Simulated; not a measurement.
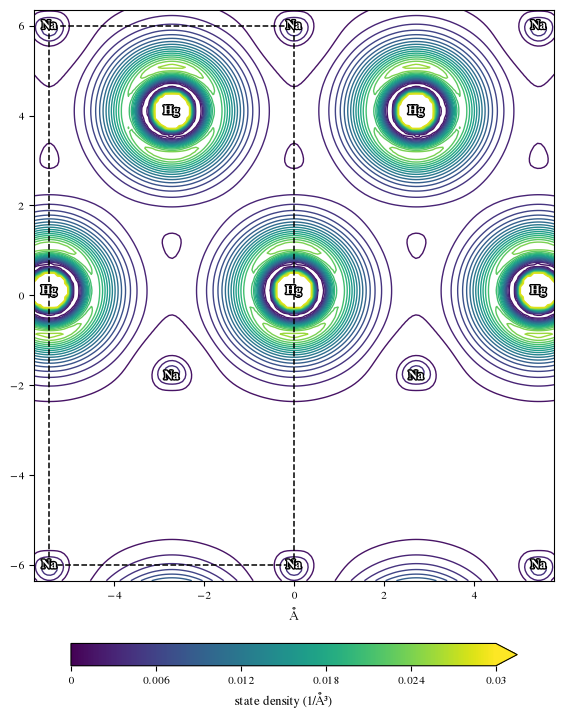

The picture shows: Na$_{3}$Hg. Density of the Kohn–Sham states from −5.8 to −3.9 eV about the Fermi level (a separate group of bands), scaled to one electron a cell: a map on the (110) plane of the conventional cell.

Space group P6_3/mmc. Spin-orbit coupling, left out here, splits and shifts the levels of such heavy elements, by tenths of an eV up to several eV. The cell comes from a database of computed structures, not from a measurement.

These are results of DFT PBE, scalar-relativistic, plane waves, PAW, not measurements.

In a PAW calculation such maps are meaningful between the atoms, not at the nuclei.

Input file:

```
crystal:
  lattice:
    - [6.9286822334, 0.0, 0.0]
    - [-3.4643411167, 6.0004148288, 0.0]
    - [0.0, 0.0, 5.44258841]
  atoms:
    - { symbol: Na, position: [0.35039518, 0.17519759, 0.75] }
    - { symbol: Na, position: [0.82480241, 0.17519759, 0.75] }
    - { symbol: Na, position: [0.82480241, 0.64960482, 0.75] }
    - { symbol: Na, position: [0.64960482, 0.82480241, 0.25] }
    - { symbol: Na, position: [0.17519759, 0.82480241, 0.25] }
    - { symbol: Na, position: [0.17519759, 0.35039518, 0.25] }
    - { symbol: Hg, position: [0.66666667, 0.33333333, 0.25] }
    - { symbol: Hg, position: [0.33333333, 0.66666667, 0.75] }
basis:
  ecutwfc: 420
  fft_grid_basis: typed
kpoints:
  mp_grid: { grid: [6, 6, 6] }
hamiltonian:
  xc: pbe
  pseudopotentials: { kind: paw }
scf:
  occupations: { method: gaussian, width: 0.05 }
  n_extra_bands: 8
output:
  forces: true
  stress: false
  eigenvalues: true
  bader: false
  write_density: false
  volumetric_format: npy
  band_densities:
    - { e_range: [-0.25, 0.25] }
    - { e_range: [-1.2, 0.0] }
    - { e_range: [0.0, 1.2] }
    - { e_range: [-5.78, -3.88] }
    - { e_range: [-7.07, -6.87] }
    - { e_range: [-24.76, -24.61] }
  dos:
    e_range: [-30, 8]
    de: 0.02
    method: { smearing: { sigma: 0.03, scheme: gaussian } }
    projected: { site_lists: { Hg: [Hg], Na: [Na] } }
checkpoint:
  read: start.run
  write: ck
  compress: false
  write_wavefunctions: false
  write_every: 100000
```

Run with:

```sh
dft run input.yaml --threads 2 --pin off --max-ram 4096MiB --backend cpu --events-out ev --progress --plain --runs-dir out
```

The picture shows the conventional cell (a = 6.93 Å, b = 6.93 Å, c = 5.44 Å, α = 90.00°, β = 90.00°, γ = 120.00°).

### Describe these states.

Projected on a minimal set of atomic orbitals (Löwdin), they are Hg 6s (75 %) and Na 3s (25 %).
In space (atomic cells sized by Bader volumes) the density divides as Hg about 85 % and Na about 15 %.
The group holds 4 electrons when full, in the cell of the calculation (8 atoms).

Of two timed runs behind this (inputs of 8 atoms), the shorter needed 23 s of wall time and the longer 53 s, on 2 threads of Arm Neoverse N1. The hosts were shared, and the program was a development build.
